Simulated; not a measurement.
System: InSb, space group Pm-3m (No. 221).

Starting cell:
```yaml
crystal:
  lattice:
    - [3.80765, 0.00000, 0.00000]
    - [0.00000, 3.80765, 0.00000]
    - [0.00000, 0.00000, 3.80765]
  atoms:
    - { symbol: In, position: [0.00000, 0.00000, 0.00000] }
    - { symbol: Sb, position: [0.50000, 0.50000, 0.50000] }
```

Calculation: all atoms of one element of a crystal moved along a line, all else fixed, by plane-wave density functional theory with PAW datasets, free energies less that of the undisturbed cell; scalar-relativistic. Level: PBEsol, no spin polarisation.

wave cutoff 420 eV; k mesh 12×12×12; occupations Gaussian; smearing width 0.15 eV; k shift (0, 0, 0) (mesh steps); start as given; moved element In; direction (0, 1, 0) (Cartesian unit vector).

The points at displacement −0.225, −0.075, 0.15 and 0.3 follow from computed ones by symmetry.

Predict the energy change and force along the direction (sum over moved atoms) against displacement. The displacement takes the values −0.3000, −0.2250, −0.1500, −0.0750, 0.0000, 0.0750, 0.1500, 0.1875, 0.2250, 0.2625, 0.3000 Å.

The energy rises on both sides of the starting structure, which is therefore the lowest of these points. The energy change is 0.0472 eV/cell at displacement −0.3000 Å and 0.0472 eV/cell at 0.3000 Å; the lowest computed point is at displacement 0.0000 Å (0.0000 eV/cell). The force along the direction (sum over moved atoms) falls from 0.3233 eV/Å at displacement −0.3000 Å to −0.3233 eV/Å at 0.3000 Å, and changes sign near 0.000 Å. The harmonic force constant k (E = k x²/2 near the start) is 0.998 eV/Å².

| displacement (Å) | energy change (eV/cell) | force along the direction (sum over moved atoms) (eV/Å) |
| --- | --- | --- |
| −0.3000 | 0.0472 | 0.3233 |
| −0.2250 | 0.0262 | 0.2381 |
| −0.1500 | 0.0114 | 0.1550 |
| −0.0750 | 0.0028 | 0.0756 |
| 0.0000 | 0.0000 | 0.0000 |
| 0.0750 | 0.0028 | −0.0756 |
| 0.1500 | 0.0114 | −0.1550 |
| 0.1875 | 0.0180 | −0.1962 |
| 0.2250 | 0.0262 | −0.2381 |
| 0.2625 | 0.0359 | −0.2805 |
| 0.3000 | 0.0472 | −0.3233 |

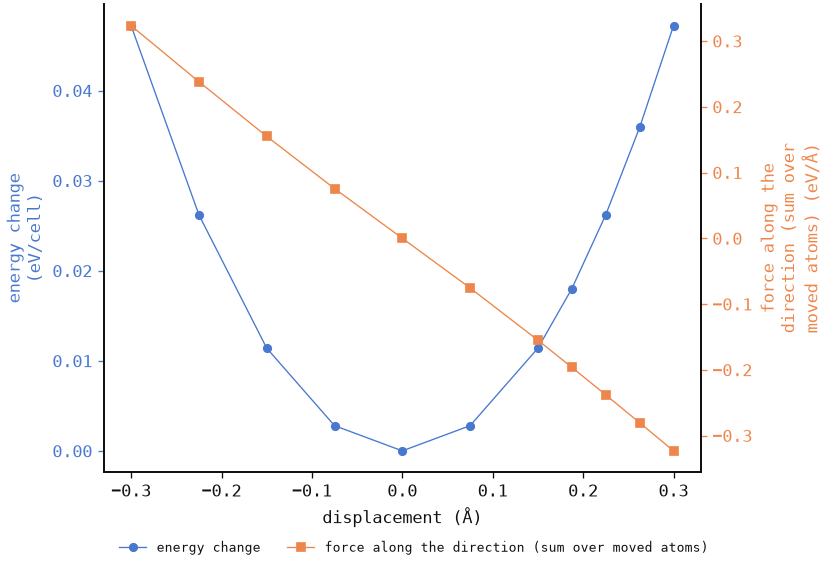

Keep in mind: reference crystal is not relaxed.

Run times: 7 of the runs behind this (PBEsol single point; inputs of 2 atoms) needed 2.5 to 7.6 s of wall time each (median 7.4 s), on one thread (processor not recorded). The program was a development build.
